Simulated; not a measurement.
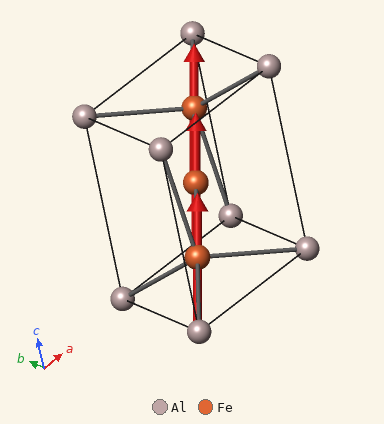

Drawn in the ball-and-stick manner and seen slightly off an axis. The wireframe shows the simulation cell. Arrows are the site magnetic moments above 0.25 μB; longer means larger, and red and blue are up and down (without spin-orbit coupling the axis itself is arbitrary).

This is the state reached for AlFe3. Setup: unnamed code, DFT PBE, scalar-relativistic, plane waves, PAW; a cutoff energy of 420 eV, the zone sampled with 14×14×14 points, Gaussian smearing of 0.1 eV, collinear spins.

Name the magnetic order and give the moments.

Ferromagnetic (within this cell). Site moments: 3 Fe +1.9 to +2.4 μB. The net spin moment of the whole cell is 5.9 μB, including what lies between the atoms and on sites without an arrow.

It derives from a structure listed in the Materials Project. A relaxation with DFT PBE, scalar-relativistic, plane waves, PAW gave the geometry drawn.

Time and hardware: the PBE cell relaxation behind this (4 atoms in its input) needed 3.4 min (wall time) on one thread of Intel Xeon at 2.7 GHz, with a peak memory of 0.59 GiB. The host was shared with other jobs. The program was a development build.
